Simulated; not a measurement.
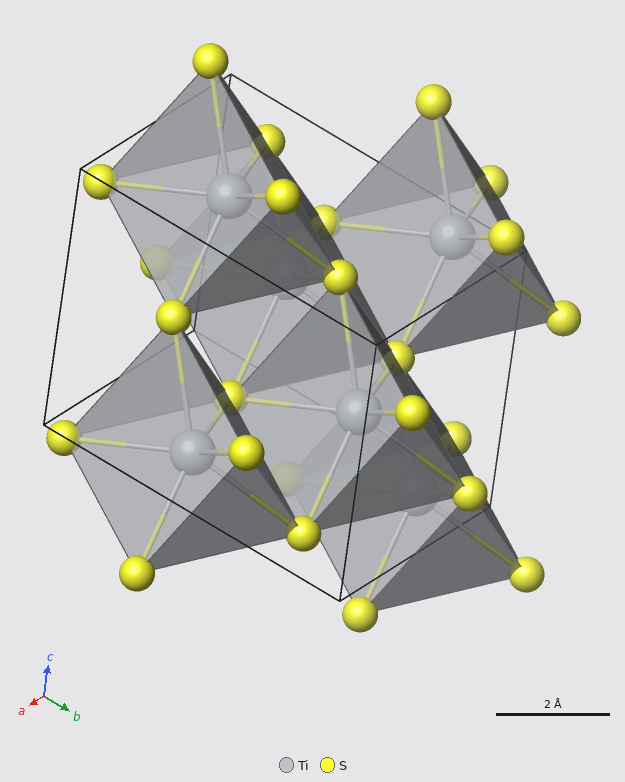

*The input geometry (polyhedral view of the cell of the calculation, seen slightly off an axis; polyhedra are completed across the faces of the cell). An atom can appear more than once, as a periodic image.*

**Single-point calculation, with input and output: TiS**

System: TiS (P-6m2, 8 atoms in the cell).
Method: DFT, PBE, all-electron LAPW, scalar-relativistic.

The structure derives from a Materials Project entry. The run did not end well. It belongs to a series of runs on one base structure; here: ground state by LAPW.

**Input**
```yaml
crystal:
  lattice:
    - [-4.9007561723, 2.8294528953, 3.21706211]
    - [4.9007561723, -2.8294528953, 3.21706211]
    - [1.6335853908, 2.8294528953, -3.21706211]
  atoms:
    - { symbol: Ti, position: [0.666666667, 0.333333333, 0.0] }
    - { symbol: Ti, position: [0.166666667, 0.833333333, 0.0] }
    - { symbol: Ti, position: [0.166666667, 0.333333333, 0.5] }
    - { symbol: Ti, position: [0.666666667, 0.833333333, 0.5] }
    - { symbol: S, position: [0.25, 0.25, 0.0] }
    - { symbol: S, position: [0.75, 0.75, 0.0] }
    - { symbol: S, position: [0.75, 0.25, 0.5] }
    - { symbol: S, position: [0.25, 0.75, 0.5] }
kpoints:
  mp_grid: { grid: [8, 8, 8] }
scf:
  occupations: { method: fermi_dirac, width: 0.0816 }
hamiltonian:
  xc: pbe
  pseudopotentials: { kind: all_electron, lapw: { basis_error: 0.001 } }
output:
  forces: true
  stress: true
  eigenvalues: true
```

Run on 2 threads of Arm Neoverse V2, 24 GiB of memory available, shared host.

Command:
```bash
dft run input.yaml --threads 2 --pin off --max-ram 5120MiB --backend cpu --events-out ev --progress --plain --runs-dir out
```

**What the program printed**
```
LAPW: plane waves up to 8.009 Å⁻¹, error target 1.0e-3 eV per atom; small_component_spin mean_spin; S in spheres of 1.100 Å, 14 of its electrons in bands, Dirac shells []; Ti in spheres of 1.379 Å, 12 of its electrons in bands, Dirac shells [] (how accurate: hamiltonian.pseudopotentials.lapw.basis_error, Limitations)
Engine: dft, aarch64-unknown-linux-gnu
Pseudopotentials: kind: all_electron
Pseudopotential: Ti, LAPW, valence charge 12, lapw/all_electron/scalar/gaussian/Ti, Koelling and Harmon's equation, gaussian nucleus
Pseudopotential: S, LAPW, valence charge 14, lapw/all_electron/scalar/gaussian/S, Koelling and Harmon's equation, gaussian nucleus
Functional definition: PBE
  parameter kappa = 0.804
  parameter beta = 0.06672455060314922
  exchange = pbe_x(kappa = kappa, mu = beta*pi^2/3)
  correlation = pbe_c(beta = beta)
Crystal: 8 atoms, lattice volume = 118.958 Å³
Basis set: ecut = 244.40698551180307 eV, 1047 PW (Γ), FFT grids on a1+a2+a3, a2, a3, exchange–correlation at level 2
Bands: 63, of which v1, the nominal top of the filled ones, is band 52 counted from 1 (51 counted from 0)
Symmetry: 16 space group operations
Space group: P-6m2 (ITA 187), of the structure as read, at distance tolerance 4.9e-5 Å
k-points: 95 of 512 (time reversal used)
Non-local potential: Ti, projectors of the file, none
Non-local potential: S, projectors of the file, none
Initial density: superposition of atomic densities (chi_scale 0.1, normalization cell, long waves kept (reshape's long-wave potential 0.00 eV rms))
Initial wavefunctions: plane waves of lowest kinetic energy (no species holds an atomic orbital)
Functional: x = pbe(κ = 0.804, μ = 0.2195149727645171), c = pbe(β = 0.06672455060314922)
iter 1 solved again at ethr=9.38e-4 eV; its pass at ethr=1.00e-1 eV (dr2=9.75e-1 eV) is discarded
SCF iter   1: F=—  HF=-136396.497223 eV  |F-HF|=—  |Δ(HF+E_count)|=         —  Δρ=2.76e-2  dr2=9.79e-1  ethr=9.38e-4  ⟨swp⟩=2.1  Hψ=41070  notcnv=0
preconditioner: auto → Kerker (q_TF=auto, 2.668 Å⁻¹)  [metal: Δε(μ)=0.013 eV  Ē_g=8.062 eV  σ=0.082 eV  W_gap=0.04  n_scr=32 (ndim 8)  ℏωp=21.5 eV  f_vac=0.000  D(μ)=1.42/eV (n_scr^D=2)]
SCF iter   2: F=—  HF=-136396.096601 eV  |F-HF|=—  |Δ(HF+E_count)|=   4.01e-1  Δρ=1.31e-2  dr2=2.48e-1  ethr=9.38e-4  ⟨swp⟩=3.0  Hψ=19668  notcnv=0
SCF iter   3: F=—  HF=-136395.966563 eV  |F-HF|=—  |Δ(HF+E_count)|=   1.30e-1  Δρ=1.11e-2  dr2=1.55e-1  ethr=2.39e-4  ⟨swp⟩=3.0  Hψ=18939  notcnv=0
iter 4 solved again at ethr=1.03e-5 eV; its pass at ethr=1.49e-4 eV (dr2=1.07e-2 eV) is discarded
SCF iter   4: F=—  HF=-136395.958035 eV  |F-HF|=—  |Δ(HF+E_count)|=         —  Δρ=2.54e-3  dr2=1.06e-2  ethr=1.03e-5  ⟨swp⟩=2.0  Hψ=29957  notcnv=0
the basis was enlarged: its passes take 1.6 MiB over the memory plan, 2 of 2 planned eigensolver slots
SCF iter   5: F=—  HF=-136395.958441 eV  |F-HF|=—  |Δ(HF+E_count)|=   4.06e-4  Δρ=8.77e-4  dr2=1.22e-3  ethr=1.02e-5  ⟨swp⟩=2.1  Hψ=17637  notcnv=0
SCF iter   6: F=—  HF=-136395.958358 eV  |F-HF|=—  |Δ(HF+E_count)|=   8.30e-5  Δρ=2.46e-4  dr2=6.08e-5  ethr=1.18e-6  ⟨swp⟩=3.0  Hψ=18357  notcnv=0
```

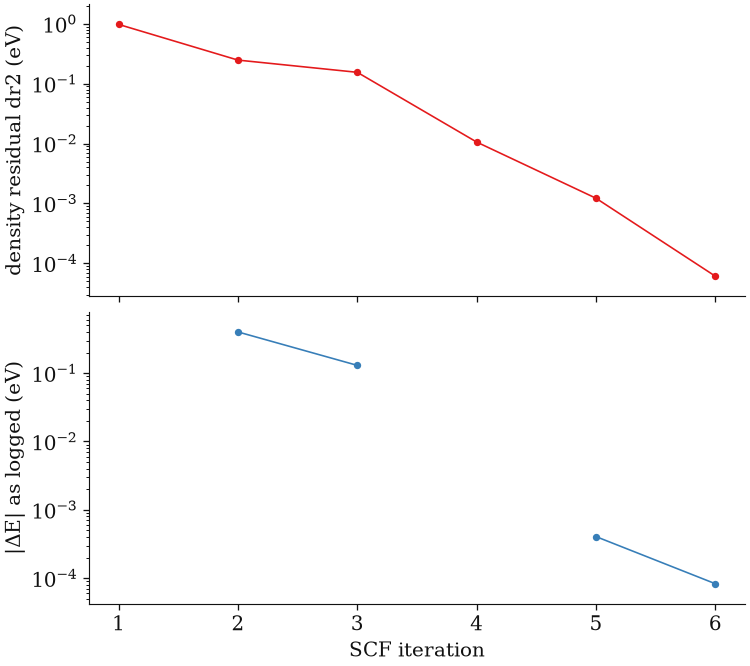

*Convergence of the self-consistent field: density residual dr2 and size of the energy change against the SCF iteration.*

The run ended after 6 iterations.

```
Error: SIGTERM received: cancelled by the caller after 6 completed SCF iterations
```

**What the run reported**

| quantity | value |
| --- | --- |
| outcome | stopped at the time limit |
| space group (tolerance 0.01 Å) | P-6m2 (187) |
| wall time | 2.4 min (CPU time 4.8 min) |
| peak memory | 1.3 GiB |

**What went wrong**

The run was cut off by its time limit, so the output is incomplete.
